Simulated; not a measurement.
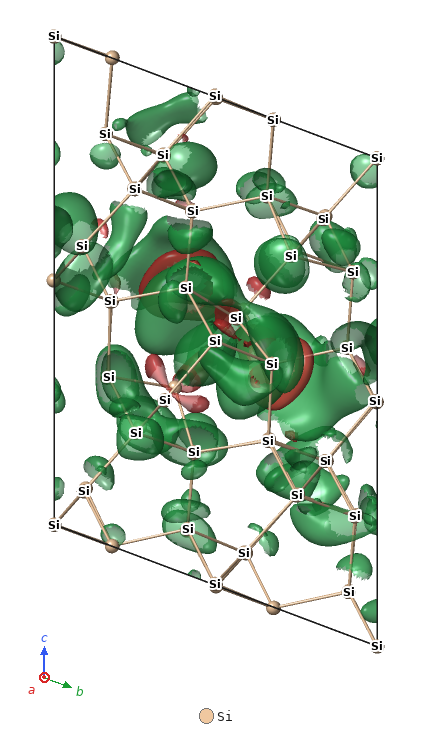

Figure 1: A silicon vacancy in Si (64-site supercell, charge −2 at the neutral defect's positions). Change of density from the neutral defect, for each electron added, positive where density is gained: green surfaces at +0.002 and red ones at −0.002 1/Å³, in the supercell (defect at the centre) seen along the a axis (the regions close to the nuclei are left out). Cores are masked to 0.8 Å (Si).

Host space group I4/mmm; k mesh 1×1×1 (Γ alone, too coarse to place levels well against the band edges), Gaussian smearing of 0.05 eV; spin-polarised; the charge is compensated by a uniform background, with no correction for the cell's size. The host cell comes from a database of computed structures, not from a measurement. The defect started at one place with small seeded moments; other sites and spin states weren't tried.

The calculation used an electronic-structure code, DFT PBE, scalar-relativistic, plane waves, PAW.

Core electrons are frozen (PAW), so the fields are smoothed inside the atomic spheres.

Where does the charge come from or go?

The map is the change of the whole density, so it holds the host's screening as well as the carrier: about 10 % of it stands above the even share that like atoms far from the site hold, and about 15 % lies on the four atoms within 2.4 Å of the site, out of 63. The largest shares are on two Si atoms 2.4 Å from the site (10 % together).
Shares are sums over atomic cells sized by the Bader volumes.
The moment goes from 2.0 to 0.0 μB.

Time and hardware: 4 timed runs behind this (inputs of 63 to 64 atoms) needed 5.8 s to 6.7 min of wall time each, on 4 threads of Intel Xeon Platinum 8259CL (Skylake/Cascade Lake). Launch command: `dft run input.yaml --threads 4 --pin off --max-ram 10240MiB --backend cpu --events-out ev --progress --plain --runs-dir out`. The machines were shared, so the times are rough. The program was a development build.
